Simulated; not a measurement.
**Geometry relaxation, with input and output: Ir**

Ir (Immm, 2 atoms in the cell), computed with DFT PBEsol, scalar-relativistic, plane waves, PAW, no spin polarisation.

The structure derives from a Materials Project entry. It belongs to a series of runs on one base structure; here: uniaxial strain along a, b, c and atoms relaxed: +1.0 %.

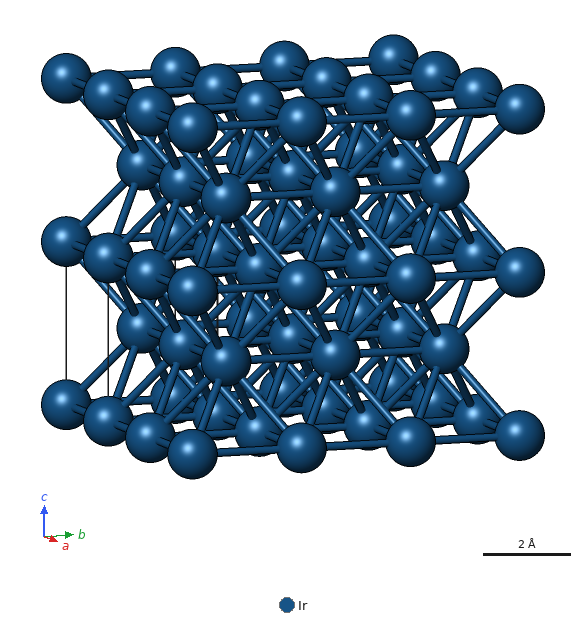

Figure 1. The input geometry (ball-and-stick view of the cell of the calculation, repeated 3 × 3 × 2, seen slightly off an axis). An atom can appear more than once, as a periodic image. Near neighbours in the periodic cell (some may lie outside the picture): Ir has 12 Ir at 2.70 to 2.74 Å.

**Input**
```yaml
crystal:
  lattice:
    - [1.9342220735, 1.9342220735, 0.0]
    - [-1.9102836815, 1.9102836815, 0.0]
    - [0.0, 0.0, 3.8205673629]
  atoms:
    - { symbol: Ir, position: [0.0, 0.0, 0.0] }
    - { symbol: Ir, position: [0.5, 0.5, 0.5] }
basis:
  ecutwfc: 420
kpoints:
  mp_grid: { grid: [20, 20, 14] }
hamiltonian:
  xc: pbesol
scf:
  occupations: { method: gaussian, width: 0.1 }
output:
  forces: true
  stress: true
  eigenvalues: true
relax:
  adjacent_minimum: "off"
  f_tol: 0.008
  max_steps: 40
  cell: { stress_tol: 0.015, fix: [a, angles] }
```

Launched with:
```bash
dft run input.yaml --threads 1 --pin off --max-ram 2560MiB --backend cpu --events-out ev --progress --plain --runs-dir out
```

**Output**
```
Engine: dft, aarch64-unknown-linux-gnu
Pseudopotentials: kind: paw
Pseudopotential: Ir, paw, valence charge 17, recommended cutoff 420 eV (normal), Ir.paw
Functional definition: PBEsol
  exchange = pbesol_x
  correlation = pbesol_c
Crystal: 2 atoms, lattice volume = 28.233 Å³
Basis set: ecut = 420 eV, 549 PW (Γ), exchange–correlation on 40×40×54 points (8 copies of the dense FFT grid, shifted against one another)
Bands: 21, of which v1, the nominal top of the filled ones, is band 17 counted from 1 (16 counted from 0)
Symmetry: 16 space group operations
Space group: Immm (ITA 71), of the structure as read, at distance tolerance 3.0e-5 Å
k-points: 968 of 5600
Non-local potential: Ir, projectors of the file, l = 0: 3, l = 1: 2, l = 2: 2, l = 3: 1
PAW form: soft (Blöchl's): semilocal exchange-correlation on the pseudo side does not see the compensation charge
PAW frozen core: Ir, regenerated for the run's functional, and the local potential with it (the file was generated under x = pbe(κ = 0.804, μ = 0.2195149727645171), c = pbe(β = 0.06672455060314922))
PAW one-centre angular grid: Ir, 590 points (default); XC on 64 Gauss nodes
Initial density: superposition of atomic densities (neutral atoms: chi_scale 0, normalization atom), corrected by the library's trained network
Initial wavefunctions: pseudopotential atomic-orbital guess
Functional: x = pbesol(κ = 0.804, μ = 0.12345679012345678), c = pbesol(β = 0.046)
SCF iter   1: F=—  HF=-23598.069739 eV  |F-HF|=—  |Δ(HF+E_count)|=         —  Δρ=5.81e-3  dr2=4.46e-3  ethr=1.77e-3  ⟨swp⟩=4.5  Hψ=77972  notcnv=0
preconditioner: auto → none  [metal: Δε(μ)=0.001 eV  Ē_g=8.106 eV  σ=0.100 eV  W_gap=0.00  n_scr=6 (ndim 8)  ℏωp=29.6 eV  f_vac=0.000  D(μ)=1.68/eV (n_scr^D=18)  sad-step TF]
SCF iter   2: F=—  HF=-23598.070477 eV  |F-HF|=—  |Δ(HF+E_count)|=   7.38e-4  Δρ=3.21e-3  dr2=1.31e-3  ethr=1.31e-5  ⟨swp⟩=2.0  Hψ=34829  notcnv=0
SCF iter   3: F=—  HF=-23598.070433 eV  |F-HF|=—  |Δ(HF+E_count)|=   4.41e-5  Δρ=1.38e-4  dr2=2.43e-6  ethr=3.85e-6  ⟨swp⟩=2.0  Hψ=28408  notcnv=0
SCF iter   4: F=—  HF=-23598.070434 eV  |F-HF|=—  |Δ(HF+E_count)|=   1.38e-6  Δρ=2.80e-5  dr2=1.30e-7  ethr=7.15e-9  ⟨swp⟩=2.1  Hψ=36401  notcnv=0
iter 5 did not close the SCF: its close was put off for the readings that it lacked (scf_convergence_deferred on its scf_iter line)
SCF iter   5: F=-23598.070434 eV  HF=-23598.070434 eV  |F-HF|=3.24e-10  |Δ(HF+E_count)|=   1.75e-8  Δρ=6.10e-6  dr2=2.80e-9  ethr=3.83e-10  ⟨swp⟩=2.0  Hψ=33092  notcnv=0
SCF iter   6: F=-23598.070434 eV  HF=-23598.070434 eV  |F-HF|=2.91e-11  |Δ(HF+E_count)|=  1.09e-10  Δρ=6.84e-7  dr2=5.80e-11  ethr=8.23e-12  ⟨swp⟩=2.8  Hψ=65496  notcnv=0
SCF 1 converged in 6 iterations: F = -23598.070434 eV  dr2 = 5.80e-11
  greatest PAW one-centre occupation: 1.000 electrons in one spin orbital (limit 2), on the Ir atom at site 1 (counted from 0), in its partial waves of l = 0
relax step   1: F+E_penalty+E_count = -23598.07043442 eV  Δ(F+E_penalty+E_count) = +0.000e0 eV  max|allowed force component| = 4.635e-30 eV/Å  Δτ_max = 0.0000 Å  P = -1.791 GPa  Ω = 28.233 Å³  fix = [a, alpha, beta, gamma]  reactions: a -6.047 GPa  (6 SCF iters, dr2 threshold 1.00e-7 eV, accepted)
Crystal: 2 atoms, lattice volume = 28.279 Å³
Basis set: ecut = 420 eV, 557 PW (Γ), exchange–correlation on 40×40×54 points (8 copies of the dense FFT grid, shifted against one another)
Initial density: handed on by an earlier stage of this run
Initial wavefunctions: those handed on with the density
iter 1 solved again at ethr=3.07e-8 eV; its pass at ethr=3.10e-3 eV (dr2=1.04e-5 eV) is discarded
SCF iter   1: F=—  HF=-23598.070299 eV  |F-HF|=—  |Δ(HF+E_count)|=         —  Δρ=3.36e-4  dr2=1.53e-5  ethr=3.07e-8  ⟨swp⟩=3.0  Hψ=113471  notcnv=0
preconditioner: auto → none  [metal: Δε(μ)=0.003 eV  Ē_g=8.084 eV  σ=0.100 eV  W_gap=0.02  n_scr=6 (ndim 8)  ℏωp=29.6 eV  f_vac=0.000  D(μ)=1.69/eV (n_scr^D=18)]
SCF iter   2: F=—  HF=-23598.070296 eV  |F-HF|=—  |Δ(HF+E_count)|=   3.08e-6  Δρ=1.41e-4  dr2=1.72e-6  ethr=3.07e-8  ⟨swp⟩=2.5  Hψ=31228  notcnv=0
iter 3 did not close the SCF: its close was put off for the readings that it lacked (scf_convergence_deferred on its scf_iter line)
SCF iter   3: F=-23598.070296 eV  HF=-23598.070296 eV  |F-HF|=1.24e-8  |Δ(HF+E_count)|=   9.11e-8  Δρ=2.49e-5  dr2=3.40e-8  ethr=5.07e-9  ⟨swp⟩=1.9  Hψ=25918  notcnv=0
iter 4 did not close the SCF: its close was put off for the readings that it lacked (scf_convergence_deferred on its scf_iter line)
SCF iter   4: F=-23598.070296 eV  HF=-23598.070296 eV  |F-HF|=7.64e-11  |Δ(HF+E_count)|=   1.46e-8  Δρ=2.69e-6  dr2=5.80e-10  ethr=1.00e-10  ⟨swp⟩=2.2  Hψ=30193  notcnv=0
iter 5 did not close the SCF: its close was put off for the readings that it lacked (scf_convergence_deferred on its scf_iter line)
SCF iter   5: F=-23598.070296 eV  HF=-23598.070296 eV  |F-HF|=2.18e-11  |Δ(HF+E_count)|=  8.00e-11  Δρ=5.46e-7  dr2=3.45e-11  ethr=1.71e-12  ⟨swp⟩=2.3  Hψ=34297  notcnv=0
SCF iter   6: F=-23598.070296 eV  HF=-23598.070296 eV  |F-HF|=7.28e-12  |Δ(HF+E_count)|=  1.09e-11  Δρ=3.74e-8  dr2=1.24e-13  ethr=1.00e-12  ⟨swp⟩=1.0  Hψ=44528  notcnv=0
SCF 2 converged in 6 iterations: F = -23598.070296 eV  dr2 = 1.24e-13
relax step   2: F+E_penalty+E_count = -23598.07029576 eV  Δ(F+E_penalty+E_count) = +1.387e-4 eV  max|allowed force component| = 3.856e-29 eV/Å  Δτ_max = 0.0000 Å  P = -2.408 GPa  Ω = 28.279 Å³  energy of the carried Pulay correction = -1.976e-5 eV  fix = [a, alpha, beta, gamma]  (6 SCF iters, dr2 threshold 2.00e-7 eV, rejected (line search))
Crystal: 2 atoms, lattice volume = 28.250 Å³
iter 1 solved again at ethr=1.16e-8 eV; its pass at ethr=3.10e-3 eV (dr2=3.95e-6 eV) is discarded
SCF iter   1: F=—  HF=-23598.070547 eV  |F-HF|=—  |Δ(HF+E_count)|=         —  Δρ=1.95e-4  dr2=5.15e-6  ethr=1.16e-8  ⟨swp⟩=3.0  Hψ=111019  notcnv=0
preconditioner: auto → none  [metal: Δε(μ)=0.001 eV  Ē_g=8.095 eV  σ=0.100 eV  W_gap=0.00  n_scr=6 (ndim 8)  ℏωp=29.6 eV  f_vac=0.000  D(μ)=1.69/eV (n_scr^D=18)]
SCF iter   2: F=—  HF=-23598.070547 eV  |F-HF|=—  |Δ(HF+E_count)|=   4.11e-9  Δρ=8.23e-5  dr2=5.82e-7  ethr=1.16e-8  ⟨swp⟩=2.4  Hψ=29752  notcnv=0
SCF iter   3: F=—  HF=-23598.070547 eV  |F-HF|=—  |Δ(HF+E_count)|=   7.23e-8  Δρ=1.45e-5  dr2=1.20e-8  ethr=1.71e-9  ⟨swp⟩=1.9  Hψ=26317  notcnv=0
SCF iter   4: F=—  HF=-23598.070547 eV  |F-HF|=—  |Δ(HF+E_count)|=   4.67e-9  Δρ=1.79e-6  dr2=2.96e-10  ethr=3.52e-11  ⟨swp⟩=2.4  Hψ=30942  notcnv=0
SCF iter   5: F=—  HF=-23598.070547 eV  |F-HF|=—  |Δ(HF+E_count)|=  7.28e-12  Δρ=4.00e-7  dr2=1.23e-11  ethr=1.00e-12  ⟨swp⟩=2.4  Hψ=34260  notcnv=0
SCF iter   6: F=-23598.070547 eV  HF=-23598.070547 eV  |F-HF|=0.00e0  |Δ(HF+E_count)|=  7.28e-12  Δρ=3.74e-8  dr2=8.84e-14  ethr=1.00e-12  ⟨swp⟩=5.0  Hψ=80481  notcnv=0
SCF 3 converged in 6 iterations: F = -23598.070547 eV  dr2 = 8.84e-14
relax step   3: F+E_penalty+E_count = -23598.07054734 eV  Δ(F+E_penalty+E_count) = -1.129e-4 eV  max|allowed force component| = 4.181e-29 eV/Å  Δτ_max = 0.0000 Å  P = -2.025 GPa  Ω = 28.250 Å³  energy of the carried Pulay correction = -7.407e-6 eV  fix = [a, alpha, beta, gamma]  reactions: a -6.067 GPa  (6 SCF iters, accepted)
Initial wavefunctions: pseudopotential atomic-orbital guess (no wavefunctions were taken with the density)
iter 1 solved again at ethr=5.99e-9 eV; its pass at ethr=3.10e-3 eV (dr2=2.04e-6 eV) is discarded
SCF iter   1: F=—  HF=-23598.070554 eV  |F-HF|=—  |Δ(HF+E_count)|=         —  Δρ=7.47e-5  dr2=3.32e-8  ethr=5.99e-9  ⟨swp⟩=3.4  Hψ=140977  notcnv=0
preconditioner: auto → none  [metal: Δε(μ)=0.001 eV  Ē_g=8.094 eV  σ=0.100 eV  W_gap=0.00  n_scr=6 (ndim 8)  ℏωp=29.6 eV  f_vac=0.000  D(μ)=1.69/eV (n_scr^D=18)]
SCF iter   2: F=—  HF=-23598.070555 eV  |F-HF|=—  |Δ(HF+E_count)|=   1.31e-6  Δρ=3.73e-5  dr2=8.24e-9  ethr=9.75e-11  ⟨swp⟩=1.9  Hψ=24431  notcnv=0
SCF iter   3: F=—  HF=-23598.070555 eV  |F-HF|=—  |Δ(HF+E_count)|=   1.39e-7  Δρ=7.11e-7  dr2=1.11e-10  ethr=2.42e-11  ⟨swp⟩=1.0  Hψ=20328  notcnv=0
SCF iter   4: F=—  HF=-23598.070555 eV  |F-HF|=—  |Δ(HF+E_count)|=  4.73e-11  Δρ=1.11e-7  dr2=1.82e-12  ethr=1.00e-12  ⟨swp⟩=2.3  Hψ=29000  notcnv=0
iter 5 did not close the SCF: its close was put off for the readings that it lacked (scf_convergence_deferred on its scf_iter line)
SCF iter   5: F=-23598.070555 eV  HF=-23598.070555 eV  |F-HF|=3.64e-12  |Δ(HF+E_count)|=  7.28e-12  Δρ=1.64e-8  dr2=2.10e-14  ethr=1.00e-12  ⟨swp⟩=1.0  Hψ=20328  notcnv=0
iter 6 did not close the SCF: its close was put off for the readings that it lacked (scf_convergence_deferred on its scf_iter line)
SCF iter   6: F=-23598.070555 eV  HF=-23598.070555 eV  |F-HF|=1.09e-11  |Δ(HF+E_count)|=  3.64e-12  Δρ=1.95e-9  dr2=4.00e-16  ethr=1.00e-12  ⟨swp⟩=1.0  Hψ=20328  notcnv=0
iter 7 did not close the SCF: its close was put off for the readings that it lacked (scf_convergence_deferred on its scf_iter line)
SCF iter   7: F=-23598.070555 eV  HF=-23598.070555 eV  |F-HF|=0.00e0  |Δ(HF+E_count)|=    0.00e0  Δρ=4.31e-10  dr2=3.52e-17  ethr=1.00e-12  ⟨swp⟩=1.0  Hψ=20328  notcnv=0
iter 8 did not close the SCF: its close was put off for the readings that it lacked (scf_convergence_deferred on its scf_iter line)
SCF iter   8: F=-23598.070555 eV  HF=-23598.070555 eV  |F-HF|=7.28e-12  |Δ(HF+E_count)|=  3.64e-12  Δρ=5.47e-11  dr2=4.37e-19  ethr=1.00e-12  ⟨swp⟩=1.0  Hψ=20328  notcnv=0
SCF iter   9: F=-23598.070555 eV  HF=-23598.070555 eV  |F-HF|=3.64e-12  |Δ(HF+E_count)|=    0.00e0  Δρ=8.99e-12  dr2=7.12e-21  ethr=1.00e-12  ⟨swp⟩=1.1  Hψ=44887  notcnv=0
SCF 4 converged in 9 iterations: F = -23598.070555 eV  dr2 = 7.12e-21
relax step   4: F+E_penalty+E_count = -23598.07055507 eV  Δ(F+E_penalty+E_count) = -7.724e-6 eV  max|allowed force component| = 1.755e-29 eV/Å  Δτ_max = 0.0000 Å  P = -2.025 GPa  Ω = 28.250 Å³  fix = [a, alpha, beta, gamma]  reactions: a -6.067 GPa  stress off target by 1.11e-2 GPa on what of the cell is left free  SCF on the basis re-selected at this cell (its energy is not comparable with the rows above)  (9 SCF iters)
```

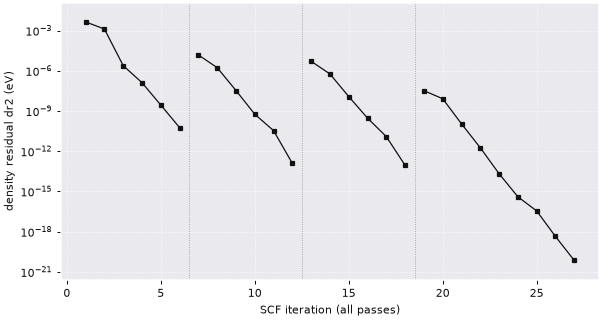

Figure 2. Convergence of the self-consistent field: density residual dr2 against the SCF iteration. The dotted lines part the SCF passes of the relaxation: geometry steps, rejected trials and re-solves on a re-selected basis. The passes take 6, 6, 6 and 9 iterations.

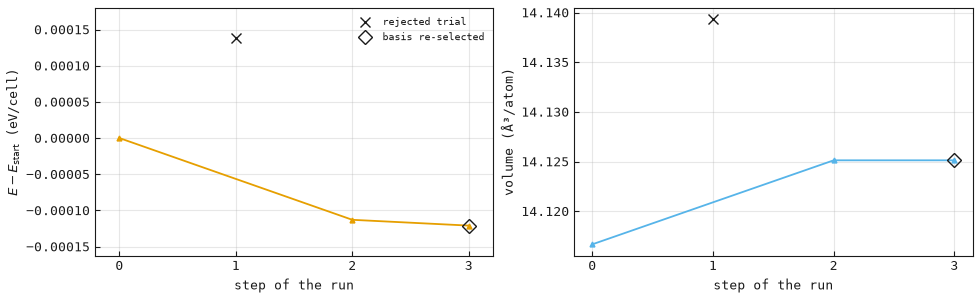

Figure 3. Progress of the relaxation, step by step (the first geometry is step 0 here and step 1 in the log). The atoms keep their places relative to the cell (all moves are under 0.005 Å). The volume changes by +0.1 %, with a stays at 2.735 Å, b 2.702 → 2.705 Å (+0.1 %), c 3.821 → 3.817 Å (−0.1 %). The space group stays Immm (No. 71). Over 2 geometry steps the energy falls by 0.1 meV per cell of the calculation. All forces vanish by symmetry, so only the cell relaxes. The pressure goes from −1.79 to −2.03 GPa. The line search rejected the trial step at point 1 (counted from 0) and went back. A last SCF at the same geometry on a re-selected plane-wave basis shifts the energy by next to nothing (0.0 meV per cell of the calculation).

```
basis re-selected at this cell: Δ(F+E_penalty+E_count) = -7.724e-6 eV, ΔP = -0.001 GPa vs the last step (what re-selecting the basis moved, of the pressure what is left beyond the Pulay correction that the steps carried, after the strain that the cell walked since its last selection, with what the two solves' SCF thresholds leave and, on support functions, any second-order correction that the steps lacked; it is no measure of the basis error at this ecutwfc). This SCF's stress stands 1.11e-2 GPa from its target on what of the cell is left free (relax.cell.stress_tol is 1.50e-2 GPa) and its largest allowed force component is 1.76e-29 eV/Å (relax.f_tol is 8.00e-3 eV/Å): within both
SCF converged after 9 iterations
Free energy (F): -23598.070555 eV
Harris-Foulkes:  -23598.070555 eV  (|F-HF|=3.64e-12)
Internal energy: -23598.062112 eV  (E = F + TS)
E sigma→0 (E₀):  -23598.066334 eV
Entropy (-TS):   -0.008443 eV (-4.222 meV/atom)
Fermi energy:    25.682199 eV
--- Per-component energies (eV) ---
  E_band       = -169.536170
  E_kinetic    = 1246.445498
  E_local      = -2128.601838  (includes V_loc(G=0)·N_el)
  E_nonlocal   = 151.565309
  E_hartree    = 814.795856
  E_xc         = -533.160783
  E_vxc        = -599.607017  (∫ρ·V_xc dr)
  E_paw        = -18177.388622  (= ΣΔE_a)
  E_vpaw       = -468.929936  (= ΣTr[D̂ρ^β])
  E_aug_tail   = 0.000103  (compensation charges beyond the density's cutoff)
  E_ewald      = -4972.248204
  E_core_change = 0.530570  (= ΣΔE_core)
  E_smearing   = -0.008443  (= −TS)
  E_closure    = -0.000000  (closes the sum)
  Σ components = -23598.070555   (vs F -23598.070555, Δ=0.00e0)
--- Forces (eV/Å), atoms counted from 1 ---
  atom   1  Ir     0.00000000    -0.00000000     0.00000000
  atom   2  Ir     0.00000000    -0.00000000     0.00000000
  max |Σ_I F_I| component: 2.10e-28 eV/Å
--- Stress (GPa, compression-positive) ---
       -3.038901      -3.027816       0.000000
       -3.027816      -3.038901       0.000000
        0.000000       0.000000       0.002309
  P = ⅓ Tr σ = -2.0252 GPa (-20.252 kbar)
--- Band table (eV; the first three rows and the last of 968) ---
  k-point 0: bands = ["-67.1999", "-67.1099", "-24.3964", "-23.9618", "-23.9409", "-23.6539", "-23.6432", "-23.6421", "14.5058", "17.7461", "18.3109", "21.6697", "21.8422", "21.8548", "24.4466", "24.5834", "26.5930", "27.2036", "27.2102", "27.4468", "36.3598"]
  k-point 1: bands = ["-67.1988", "-67.1110", "-24.3877", "-23.9580", "-23.9372", "-23.6578", "-23.6523", "-23.6470", "14.5835", "17.7806", "18.3448", "21.7131", "21.7931", "21.8846", "24.4698", "24.5141", "26.5613", "27.0731", "27.0743", "27.1079", "36.7999"]
  k-point 2: bands = ["-67.1955", "-67.1144", "-24.3617", "-23.9468", "-23.9264", "-23.6823", "-23.6694", "-23.6582", "14.8138", "17.8766", "18.4458", "21.6155", "21.8428", "22.0113", "24.3135", "24.5387", "26.2619", "26.4689", "26.6975", "26.7182", "37.6645"]
  k-point 967: bands = ["-67.1120", "-67.1120", "-24.1874", "-24.1874", "-24.1522", "-24.1522", "-23.9495", "-23.9495", "19.4263", "19.4263", "20.7411", "20.7411", "20.8328", "20.8328", "23.9031", "23.9031", "27.1527", "27.1527", "33.7251", "33.7251", "34.7217"]
--- Relaxed structure (3 steps of the walk, 2 accepted, 1 SCFs on fresh bases) ---
  F+E_penalty+E_count = -23598.07055507 eV   max|allowed force component| = 1.755e-29 eV/Å   (the final SCF, on the basis selected at the relaxed cell)
  cell:  # Å, volume = 28.2502 Å³
    - [1.9342220734999998, 1.9342220734999998, 0.0]
    - [-1.9130357945169774, 1.9130357945169774, 0.0]
    - [0.0, 0.0, 3.8173569364282334]
  atoms:
    - { symbol: Ir, position: [0.0, 0.0, 0.0] }
    - { symbol: Ir, position: [0.5, 0.5000000000000001, 0.49999999999999994] }
```

**Trajectory as extended XYZ (Å, eV, eV/Å), 4 frames, from step=1 to step=4**
```
2
Lattice="1.9342 1.9342 0.0000 -1.9103 1.9103 0.0000 0.0000 0.0000 3.8206" Properties=species:S:1:pos:R:3:forces:R:3 step=1 energy=-23598.07043 pressure_GPa=-1.79
Ir    0.0000    0.0000    0.0000    0.0000   0.0000   0.0000
Ir    0.0120    1.9223    1.9103    0.0000   0.0000   0.0000
2
Lattice="1.9342 1.9342 0.0000 -1.9169 1.9169 0.0000 0.0000 0.0000 3.8135" Properties=species:S:1:pos:R:3:forces:R:3 step=2 energy=-23598.07030 pressure_GPa=-2.41 accepted=F
Ir    0.0000    0.0000    0.0000    0.0000   0.0000   0.0000
Ir    0.0087    1.9256    1.9067    0.0000   0.0000   0.0000
2
Lattice="1.9342 1.9342 0.0000 -1.9130 1.9130 0.0000 0.0000 0.0000 3.8174" Properties=species:S:1:pos:R:3:forces:R:3 step=3 energy=-23598.07055 pressure_GPa=-2.02
Ir    0.0000    0.0000    0.0000    0.0000   0.0000   0.0000
Ir    0.0106    1.9236    1.9087    0.0000   0.0000   0.0000
2
Lattice="1.9342 1.9342 0.0000 -1.9130 1.9130 0.0000 0.0000 0.0000 3.8174" Properties=species:S:1:pos:R:3:forces:R:3 step=4 energy=-23598.07055 pressure_GPa=-2.03
Ir    0.0000    0.0000    0.0000    0.0000   0.0000   0.0000
Ir    0.0106    1.9236    1.9087    0.0000   0.0000   0.0000
```

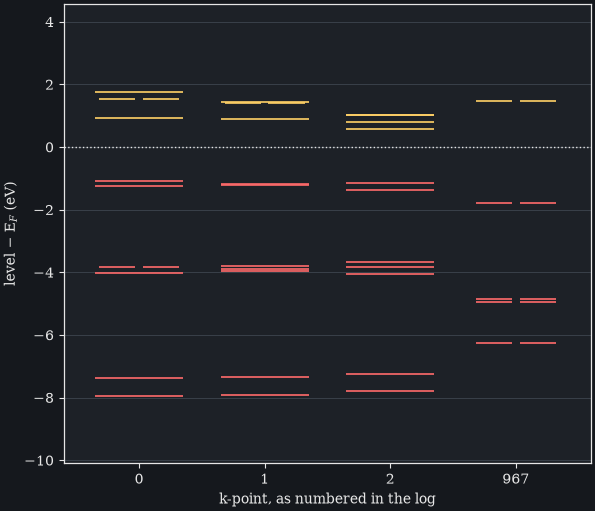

Figure 4. Kohn–Sham levels near the Fermi level (dotted) at the few k-points that the log prints; levels within 0.02 eV of each other stand side by side. The system is metallic on the full mesh.

**Summary**

| quantity | value |
| --- | --- |
| outcome | converged |
| space group (tolerance 0.01 Å) | Immm (71) |
| electrons treated | 34 |
| free energy | −23598.0706 eV |
| Fermi energy | 25.682 eV |
| gap on the k-point mesh | none (metallic) |
| pressure | −2.03 GPa |
| final volume | 28.25 Å³ |
| largest force (length of the vector) at the end | under 0.001 eV/Å |
| final cell | a = 2.735 Å, b = 2.705 Å, c = 3.817 Å, α = 90.00°, β = 90.00°, γ = 90.00° |
| hardware | 1 thread of Arm Neoverse V2, 24 GiB of memory available, shared host |
| wall time | 93 s |
| peak memory | 0.72 GiB |

**Remarks**

Spin–orbit coupling is left out, which matters for Ir.
